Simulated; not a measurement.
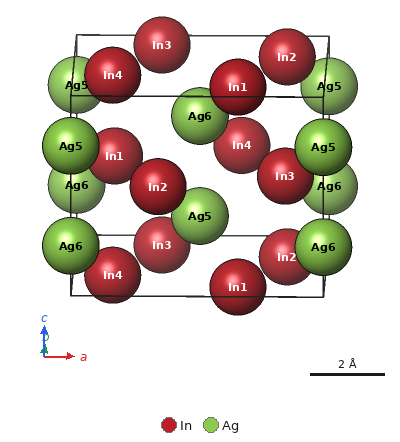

Fig. 1: The structure (spheres-only view of the cell 2 times as large as that of the calculation, set on its symmetry axes, seen at an oblique angle; atoms are numbered from 1 in the order of the input). An atom can appear more than once, as a periodic image.

# What a change does: single-point calculation on In2Ag

System: In2Ag (I4/mcm, 6 atoms in the cell).
Method of the first run: DFT r2SCAN, scalar-relativistic, plane waves, PAW, no spin polarisation.

The structure derives from an entry of the Crystallography Open Database. Text and figures count atoms from 1; the logs count them from 0 in places.

### Input, the first run
```yaml
crystal:
  lattice:
    - [-3.4345, 3.4345, 2.802]
    - [3.4345, -3.4345, 2.802]
    - [3.4345, 3.4345, -2.802]
  atoms:
    - { symbol: In, position: [0.158, 0.658, 0.816] }
    - { symbol: In, position: [0.658, 0.842, 0.5] }
    - { symbol: In, position: [0.842, 0.342, 0.184] }
    - { symbol: In, position: [0.342, 0.158, 0.5] }
    - { symbol: Ag, position: [0.75, 0.75, 0.0] }
    - { symbol: Ag, position: [0.25, 0.25, 0.0] }
basis:
  ecutwfc: 500
kpoints:
  mp_grid: { grid: [4, 4, 4] }
hamiltonian:
  xc: r2scan
scf:
  occupations: { method: gaussian, width: 0.1 }
output:
  forces: true
  stress: true
  eigenvalues: true
```

Launched with:
```bash
dft run input.yaml --threads 1 --pin off --max-ram 2560MiB --backend cpu --events-out ev --progress --plain --runs-dir out
```

Hardware: 1 thread of Arm Neoverse V1, 24 GiB of memory available, shared host.

### Output, shortened to warnings, some set-up lines, iterations and results (the first run)
```
Basis set: ecut = 500 eV, 3339 PW (Γ), exchange–correlation on 180×180×180 points (64 copies of the dense FFT grid, shifted against one another)
Symmetry: 16 space group operations
k-points: 13 of 64
Initial density: superposition of atomic densities (neutral atoms: chi_scale 0, normalization atom), corrected by the library's trained network
[...]
SCF iter   1: F=—  HF=-37655.092462 eV  |F-HF|=—  |Δ(HF+E_count)|=         —  Δρ=8.52e-3  dr2=8.29e-2  dr2_τ=1.05e-2  ethr=1.77e-3  ⟨swp⟩=6.6  Hψ=2634  notcnv=0  defer=5
SCF iter   2: F=—  HF=-37655.109718 eV  |F-HF|=—  |Δ(HF+E_count)|=   1.73e-2  Δρ=4.14e-3  dr2=1.89e-2  dr2_τ=8.88e-4  ethr=9.21e-5  ⟨swp⟩=2.0  Hψ=1110  notcnv=0  defer=25
SCF iter   3: F=—  HF=-37655.107764 eV  |F-HF|=—  |Δ(HF+E_count)|=   1.95e-3  Δρ=1.11e-3  dr2=3.20e-3  dr2_τ=7.46e-5  ethr=2.10e-5  ⟨swp⟩=2.6  Hψ=1155  notcnv=0  defer=25
SCF iter   4: F=—  HF=-37655.107970 eV  |F-HF|=—  |Δ(HF+E_count)|=   2.05e-4  Δρ=5.21e-4  dr2=4.81e-4  dr2_τ=1.31e-5  ethr=3.55e-6  ⟨swp⟩=2.0  Hψ=881  notcnv=0  defer=25
SCF iter   5: F=—  HF=-37655.108185 eV  |F-HF|=—  |Δ(HF+E_count)|=   2.16e-4  Δρ=1.88e-4  dr2=6.51e-5  dr2_τ=7.25e-7  ethr=5.34e-7  ⟨swp⟩=2.0  Hψ=896  notcnv=0  defer=25
SCF iter   6: F=—  HF=-37655.108359 eV  |F-HF|=—  |Δ(HF+E_count)|=   1.74e-4  Δρ=5.23e-5  dr2=3.34e-6  dr2_τ=1.61e-7  ethr=7.24e-8  ⟨swp⟩=2.0  Hψ=1155  notcnv=0  defer=25
SCF iter   7: F=—  HF=-37655.108362 eV  |F-HF|=—  |Δ(HF+E_count)|=   2.42e-6  Δρ=1.29e-5  dr2=2.29e-7  dr2_τ=7.91e-9  ethr=3.71e-9  ⟨swp⟩=2.0  Hψ=1156  notcnv=0  defer=25
SCF iter   8: F=-37655.108362 eV  HF=-37655.108362 eV  |F-HF|=9.43e-9  |Δ(HF+E_count)|=   8.87e-8  Δρ=3.47e-6  dr2=2.22e-8  dr2_τ=1.14e-9  ethr=1.11e-10  ⟨swp⟩=9.4  Hψ=3021  …
SCF 1 converged in 8 iterations: F = -37655.108362 eV  dr2 = 2.22e-8
SCF converged after 8 iterations
Free energy (F): -37655.108362 eV
Harris-Foulkes:  -37655.108362 eV  (|F-HF|=9.43e-9)
Internal energy: -37655.079486 eV  (E = F + TS)
E sigma→0 (E₀):  -37655.093924 eV
Entropy (-TS):   -0.028875 eV (-4.813 meV/atom)
Fermi energy:    12.770081 eV
--- Per-component energies (eV) ---
  E_band       = -700.742233
  E_kinetic    = 2024.302358
  E_local      = -9973.774928  (includes V_loc(G=0)·N_el)
  E_nonlocal   = 1627.640125
  E_hartree    = 4300.356467
  E_xc         = -1163.647318
  E_vxc        = -958.059975  (∫ρ·V_xc dr)
  E_paw        = -24572.698018  (= ΣΔE_a)
  E_vpaw       = -2090.237162  (= ΣTr[D̂ρ^β])
  E_aug_tail   = 0.000148  (compensation charges beyond the density's cutoff)
  E_vtau       = 68.677709  (kinetic-family band-sum trace: ∫τ·v_τ [+ j·A + Jᵃ·Aᵃ] dr)
  E_ewald      = -9900.101883
  E_core_change = 2.843562  (= ΣΔE_core)
  E_smearing   = -0.028875  (= −TS)
  E_closure    = -0.000000  (closes the sum)
  Σ components = -37655.108362   (vs F -37655.108362, Δ=0.00e0)
--- Forces (eV/Å), atoms counted from 1 ---
  atom   1  In    -0.08740380    -0.08740380     0.00000000
  atom   2  In     0.08740380    -0.08740380    -0.00000000
  atom   3  In     0.08740380     0.08740380    -0.00000000
  atom   4  In    -0.08740380     0.08740380     0.00000000
  atom   5  Ag     0.00000000     0.00000000    -0.00000000
  atom   6  Ag    -0.00000000     0.00000000     0.00000000
  max |Σ_I F_I| component: 1.64e-17 eV/Å
--- Stress (GPa, compression-positive) ---
        0.678735       0.000000       0.000000
        0.000000       0.678735      -0.000000
        0.000000      -0.000000       3.558470
  P = ⅓ Tr σ = 1.6386 GPa (16.386 kbar)
```

The input of the second run differs as follows (lines with − go, lines with + come):
```diff
-  mp_grid: { grid: [4, 4, 4] }
+  mp_grid: { grid: [8, 8, 8] }
+  populations: true
+  write_density: true
+  write_potential: true
+  elf: true
+  volumetric_format: npy
```

How does the second run compare with the first run?

The free energy of the second run is 43.7 meV per atom lower, which measures how much it depends on this numerical setting. The pressure goes from 1.64 to 1.23 GPa. The largest force goes from 0.124 to 0.167 eV/Å. The number of SCF iterations is the same. The irreducible k-points go from 13 to 59. On the same kind of shared host the second run took about 4.2 times as long.

### Output, shortened to warnings, some set-up lines, iterations and results (the second run)
```
Basis set: ecut = 500 eV, 3339 PW (Γ), exchange–correlation on 180×180×180 points (64 copies of the dense FFT grid, shifted against one another)
Symmetry: 16 space group operations
k-points: 59 of 512
Initial density: superposition of atomic densities (neutral atoms: chi_scale 0, normalization atom), corrected by the library's trained network
[...]
SCF iter   1: F=—  HF=-37655.357206 eV  |F-HF|=—  |Δ(HF+E_count)|=         —  Δρ=8.60e-3  dr2=7.87e-2  dr2_τ=1.04e-2  ethr=1.77e-3  ⟨swp⟩=6.7  Hψ=12064  notcnv=0  defer=27
SCF iter   2: F=—  HF=-37655.372251 eV  |F-HF|=—  |Δ(HF+E_count)|=   1.50e-2  Δρ=4.13e-3  dr2=1.61e-2  dr2_τ=9.68e-4  ethr=8.74e-5  ⟨swp⟩=2.0  Hψ=4997  notcnv=0  defer=148
SCF iter   3: F=—  HF=-37655.370183 eV  |F-HF|=—  |Δ(HF+E_count)|=   2.07e-3  Δρ=1.07e-3  dr2=2.34e-3  dr2_τ=6.57e-5  ethr=1.79e-5  ⟨swp⟩=2.5  Hψ=5218  notcnv=0  defer=148
SCF iter   4: F=—  HF=-37655.370236 eV  |F-HF|=—  |Δ(HF+E_count)|=   5.36e-5  Δρ=4.27e-4  dr2=2.85e-4  dr2_τ=1.00e-5  ethr=2.60e-6  ⟨swp⟩=2.0  Hψ=3935  notcnv=0  defer=148
SCF iter   5: F=—  HF=-37655.370352 eV  |F-HF|=—  |Δ(HF+E_count)|=   1.16e-4  Δρ=1.53e-4  dr2=4.31e-5  dr2_τ=4.11e-7  ethr=3.17e-7  ⟨swp⟩=2.0  Hψ=4036  notcnv=0  defer=148
SCF iter   6: F=—  HF=-37655.370472 eV  |F-HF|=—  |Δ(HF+E_count)|=   1.20e-4  Δρ=4.50e-5  dr2=2.86e-6  dr2_τ=1.14e-7  ethr=4.79e-8  ⟨swp⟩=2.0  Hψ=5209  notcnv=0  defer=148
SCF iter   7: F=—  HF=-37655.370474 eV  |F-HF|=—  |Δ(HF+E_count)|=   1.90e-6  Δρ=1.21e-5  dr2=1.90e-7  dr2_τ=6.32e-9  ethr=3.18e-9  ⟨swp⟩=2.0  Hψ=5223  notcnv=0  defer=148
SCF iter   8: F=-37655.370474 eV  HF=-37655.370474 eV  |F-HF|=2.40e-9  |Δ(HF+E_count)|=   1.01e-7  Δρ=3.16e-6  dr2=2.59e-8  dr2_τ=1.01e-9  ethr=1.11e-10  ⟨swp⟩=13.3  Hψ=22521 …
SCF 1 converged in 8 iterations: F = -37655.370474 eV  dr2 = 2.59e-8
SCF converged after 8 iterations
Free energy (F): -37655.370474 eV
Harris-Foulkes:  -37655.370474 eV  (|F-HF|=2.40e-9)
Internal energy: -37655.351599 eV  (E = F + TS)
E sigma→0 (E₀):  -37655.361037 eV
Entropy (-TS):   -0.018875 eV (-3.146 meV/atom)
Fermi energy:    12.793005 eV
--- Per-component energies (eV) ---
  E_band       = -701.443870
  E_kinetic    = 2023.980063
  E_local      = -9973.460418  (includes V_loc(G=0)·N_el)
  E_nonlocal   = 1627.819119
  E_hartree    = 4300.058020
  E_xc         = -1163.463104
  E_vxc        = -957.837188  (∫ρ·V_xc dr)
  E_paw        = -24573.027107  (= ΣΔE_a)
  E_vpaw       = -2090.729834  (= ΣTr[D̂ρ^β])
  E_aug_tail   = 0.000148  (compensation charges beyond the density's cutoff)
  E_vtau       = 68.674320  (kinetic-family band-sum trace: ∫τ·v_τ [+ j·A + Jᵃ·Aᵃ] dr)
  E_ewald      = -9900.101883
  E_core_change = 2.843562  (= ΣΔE_core)
  E_smearing   = -0.018875  (= −TS)
  E_closure    = 0.000000  (closes the sum)
  Σ components = -37655.370474   (vs F -37655.370474, Δ=0.00e0)
--- Forces (eV/Å), atoms counted from 1 ---
  atom   1  In    -0.11792658    -0.11792658     0.00000000
  atom   2  In     0.11792658    -0.11792658    -0.00000000
  atom   3  In     0.11792658     0.11792658    -0.00000000
  atom   4  In    -0.11792658     0.11792658     0.00000000
  atom   5  Ag    -0.00000000     0.00000000    -0.00000000
  atom   6  Ag    -0.00000000     0.00000000     0.00000000
  max |Σ_I F_I| component: 4.25e-17 eV/Å
--- Stress (GPa, compression-positive) ---
        0.904823       0.000000       0.000000
        0.000000       0.904823      -0.000000
        0.000000      -0.000000       1.892119
  P = ⅓ Tr σ = 1.2339 GPa (12.339 kbar)
--- Löwdin populations: 6 sites ---
  site symbol       q [e]
     0     In     13.2642
     1     In     13.2642
     2     In     13.2642
     3     In     13.2642
     4     Ag     18.3509
     5     Ag     18.3509
  spilling = 0.002681 (of n_electrons = 90.000000)
```

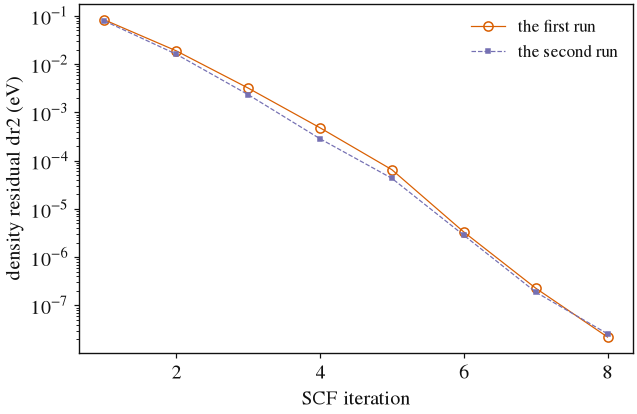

Fig. 2: Convergence of the two runs: density residual dr2 against the SCF iteration. The first run takes 8 iterations in all, and the second run takes 8.

### The two runs side by side

| quantity | the first run | the second run |
| --- | --- | --- |
| outcome | converged | converged |
| free energy per atom (eV) | −6275.8514 | −6275.8951 |
| energy per atom, smearing taken to zero (eV) | −6275.8490 | −6275.8935 |
| gap on the mesh (eV) | 0.00 | 0.00 |
| pressure (GPa) | 1.64 | 1.23 |
| largest force (eV/Å) | 0.124 | 0.167 |
| SCF iterations | 8 | 8 |
| irreducible k-points | 13 | 59 |
| plane waves at Γ | 3339 | 3339 |
| wall time (shared host) | 18 s | 74 s |
